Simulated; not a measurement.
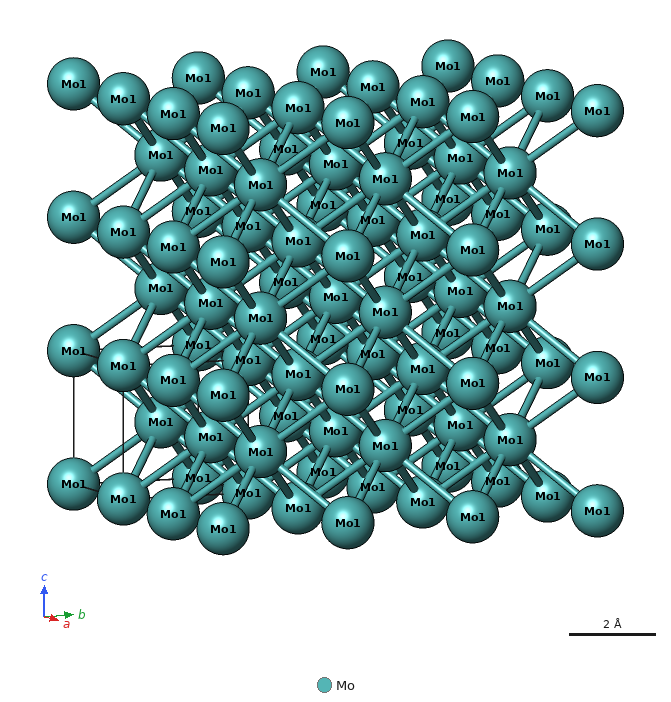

Fig. 1: The structure as given in the input (ball-and-stick view of the cell 2 times as large as that of the calculation, set on its symmetry axes, repeated 3 × 3 × 3, seen slightly off an axis; atoms are numbered from 1 in the order of the input). Near neighbours in the crystal (not all of them lie inside the picture): Mo has 8 Mo at 2.71 Å.

## Mo: a failed or faulty run and its cure

System: Mo (Im-3m, 1 atom in the cell).
Method of the first run: DFT, PBE, plane waves, PAW.

The structure derives from an entry of the Crystallography Open Database. Text and figures count atoms from 1; the logs count them from 0 in places.

**Input file, the first run**
```yaml
crystal:
  lattice:
    - [-1.565323, 1.565323, 1.565323]
    - [1.565323, -1.565323, 1.565323]
    - [1.565323, 1.565323, -1.565323]
  atoms:
    - { symbol: Mo, position: [0.0, 0.0, 0.0] }
  symmetry: { tolerance: 0.0003 }
kpoints:
  mp_grid: { grid: [8, 8, 8], shift: [0, 0, 0] }
magnetization:
  spin_polarized: false
scf:
  occupations: { method: fermi_dirac, width: 0.3 }
  n_extra_bands: 0
  max_iter: 75
hamiltonian:
  pseudopotentials: { kind: paw }
  xc: pbe
basis:
  ecutwfc: 420
output:
  forces: true
  stress: true
  eigenvalues: true
```

Command:
```bash
dft run input.yaml --threads 1 --pin off --max-ram 2560MiB --backend cpu --events-out ev --progress --plain --runs-dir out
```

Hardware: 1 CPU thread, shared host.

**Output (the first run)**
```
Error: inconsistent input (scf.n_extra_bands, scf.occupations.method): n_bands = 7 leaves no empty band above the 7 bands per channel that the deck's 14 electrons occupy, and the occupations search for the Fermi level (a smearing at a finite width, or tetrahedra): a level found among occupied bands alone can fill a metal as an insulator; raise scf.n_extra_bands until at least 8 bands are solved (omitted, it auto-derives to 11) (see scf.n_extra_bands in the input reference)
```

**What should be changed in this input?**

This input holds a deliberate fault: too few bands (`scf.n_extra_bands` and `scf.occupations`). Smearing needs empty bands above the Fermi level. The program refused the input: “inconsistent input (scf.n_extra_bands, scf.occupations.method): n_bands = 7 leaves no empty band above the 7 bands per channel that the deck's 14 electrons occupy, and the occupations search for the Fermi level (a smearing at a finite width, or tetrahedra): a level found among occupied bands alone can fill a metal as an insulator …”

A run of the same system that converges differs from this input as follows (lines with − go, lines with + come):
```diff
-  occupations: { method: fermi_dirac, width: 0.3 }
-  n_extra_bands: 0
-  max_iter: 75
+  occupations: { method: fermi_dirac }
```

**Output, shortened to warnings, some set-up lines, iterations and results (the second run)**
```
Basis set: ecut = 420 eV, 321 PW (Γ), exchange–correlation on 40×40×40 points (8 copies of the dense FFT grid, shifted against one another)
Symmetry: 48 space group operations
k-points: 29 of 512
Initial density: superposition of atomic densities (neutral atoms: chi_scale 0, normalization atom), corrected by the library's trained network
[...]
SCF iter   1: F=—  HF=-4956.001531 eV  |F-HF|=—  |Δ(HF+E_count)|=         —  Δρ=2.57e-3  dr2=4.60e-4  ethr=1.77e-3  ⟨swp⟩=4.9  Hψ=1850  notcnv=0
SCF iter   2: F=—  HF=-4956.001550 eV  |F-HF|=—  |Δ(HF+E_count)|=   1.93e-5  Δρ=1.28e-3  dr2=9.05e-5  ethr=3.29e-6  ⟨swp⟩=2.4  Hψ=702  notcnv=0
SCF iter   3: F=—  HF=-4956.001565 eV  |F-HF|=—  |Δ(HF+E_count)|=   1.44e-5  Δρ=2.59e-4  dr2=8.41e-6  ethr=6.46e-7  ⟨swp⟩=2.1  Hψ=523  notcnv=0
SCF iter   4: F=—  HF=-4956.001562 eV  |F-HF|=—  |Δ(HF+E_count)|=   2.32e-6  Δρ=5.81e-5  dr2=1.69e-7  ethr=6.01e-8  ⟨swp⟩=2.6  Hψ=473  notcnv=0
SCF iter   5: F=-4956.001562 eV  HF=-4956.001562 eV  |F-HF|=1.03e-8  |Δ(HF+E_count)|=   3.73e-9  Δρ=1.88e-5  dr2=1.82e-8  ethr=1.21e-9  ⟨swp⟩=2.0  Hψ=519  notcnv=0
SCF iter   6: F=-4956.001562 eV  HF=-4956.001562 eV  |F-HF|=1.05e-9  |Δ(HF+E_count)|=   4.88e-9  Δρ=6.49e-6  dr2=1.85e-9  ethr=1.30e-10  ⟨swp⟩=1.8  Hψ=1016  notcnv=0
SCF 1 converged in 6 iterations: F = -4956.001562 eV  dr2 = 1.85e-9
SCF converged after 6 iterations
Free energy (F): -4956.001562 eV
Harris-Foulkes:  -4956.001562 eV  (|F-HF|=1.05e-9)
Internal energy: -4955.974355 eV  (E = F + TS)
E sigma→0 (E₀):  -4955.987959 eV
Entropy (-TS):   -0.027207 eV (-27.207 meV/atom)
Fermi energy:    21.474645 eV
--- Per-component energies (eV) ---
  E_band       = -48.559904
  E_kinetic    = 442.002207
  E_local      = -770.421710  (includes V_loc(G=0)·N_el)
  E_nonlocal   = 142.729602
  E_hartree    = 255.383380
  E_xc         = -183.932339
  E_vxc        = -229.609760  (∫ρ·V_xc dr)
  E_paw        = -3201.320175  (= ΣΔE_a)
  E_vpaw       = -144.026276  (= ΣTr[D̂ρ^β])
  E_aug_tail   = 0.000045  (compensation charges beyond the density's cutoff)
  E_ewald      = -1640.415367
  E_smearing   = -0.027207  (= −TS)
  E_closure    = 0.000000  (closes the sum)
  Σ components = -4956.001562   (vs F -4956.001562, Δ=0.00e0)
--- Forces (eV/Å), atoms counted from 1 ---
  atom   1  Mo    -0.00000000     0.00000000     0.00000000
  max |Σ_I F_I| component: 2.67e-32 eV/Å
--- Stress (GPa, compression-positive) ---
        8.259273       0.000000      -0.000000
        0.000000       8.259273      -0.000000
       -0.000000      -0.000000       8.259273
  P = ⅓ Tr σ = 8.2593 GPa (82.593 kbar)
```

**The two runs side by side**

| quantity | the first run | the second run |
| --- | --- | --- |
| outcome | refused | converged |
| free energy per atom (eV) | – | −4956.0016 |
| pressure (GPa) | – | 8.26 |
| volume per atom (Å³) | – | 15.34 |
| largest force (eV/Å) | – | 0.000 |
| SCF iterations | – | 6 |
| irreducible k-points | – | 29 |
| plane waves at Γ | – | 321 |

Notes on the second run: The cell is under a pressure of 8.3 GPa at this level, so it is not at its volume of zero pressure.
